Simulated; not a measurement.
FePt

Input

```
crystal:
  lattice:
    - [2.7216540008, 0.0, -0.02721654]
    - [0.0, 2.7216540008, 0.0]
    - [-0.037, 0.0, 3.7]
  atoms:
    - { symbol: Fe, position: [0.5, 0.5, 0.5], spin: 3.25 }
    - { symbol: Pt, position: [0.0, 0.0, 0.0], spin: 0.45 }
basis:
  ecutwfc: 420
kpoints:
  mp_grid: { grid: [18, 18, 14] }
hamiltonian:
  xc: pbesol
scf:
  occupations: { method: gaussian, width: 0.15 }
output:
  forces: true
  stress: true
  eigenvalues: true
  populations: true
  write_density: true
  write_potential: true
  elf: true
  volumetric_format: npy
magnetization:
  spin_polarized: true
```

Launched as:

```sh
dft run input.yaml --threads 1 --pin off --max-ram 2560MiB --backend cpu --events-out ev --progress --plain --runs-dir out
```

Below, planes, directions and counts refer to the conventional cell (a = 2.72 Å, b = 2.72 Å, c = 3.70 Å, α = 90.00°, β = 91.15°, γ = 90.00°).

Space group P2/m; changed on purpose from its base cell (strain -0.0200 x Voigt [0, 0, 0, 0, 1, 0], atoms carried along); computed pressure about −4 GPa in this cell; spin-polarised.

These are results of an electronic-structure code, DFT PBEsol, scalar-relativistic, plane waves, PAW, not measurements.

**What will maps of the valence pseudo-density, electron localisation function and spin density show?**

Fe–Pt (2.65 Å): the density is about 0.37 e/Å³ at the midpoint; the ELF is about 0.30 at the midpoint.
Fe–Fe (2.72 Å): the density is about 0.24 e/Å³ at the midpoint; the ELF is about 0.25 at the midpoint (no localised pair shows between them).
Pt–Pt (2.72 Å): ρ at the midpoint is about 0.42 e/Å³; the ELF is about 0.30 at the midpoint; no localised pair shows between them.
The largest spin moments sit on Fe: +2.9 μB in one cell of 2 atoms, with smaller moments on other sites: Pt (up to +0.39 μB): parallel main moments, as the calculation's own cell holds one site of this kind. The cell of the calculation (2 atoms) carries 3.3 μB of net spin moment.

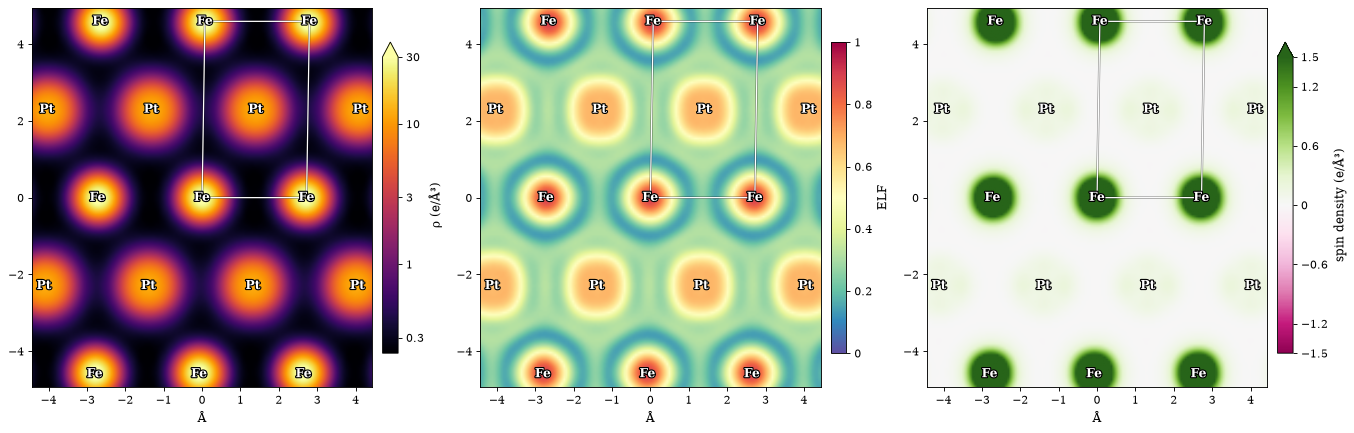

Computed valence pseudo-density, electron localisation function and spin density on the (011) plane of the conventional cell, in this order. 

The density is the valence pseudo-density of a PAW calculation; it isn't the true density close to the nuclei.

Time and hardware: the PBEsol single point behind this (2 atoms in its input) needed 78 s of wall time on one thread of Intel Xeon 6975P-C (Granite Rapids), with a peak memory of 1.3 GiB. The host was shared, so the time is rough. The program was a development build.
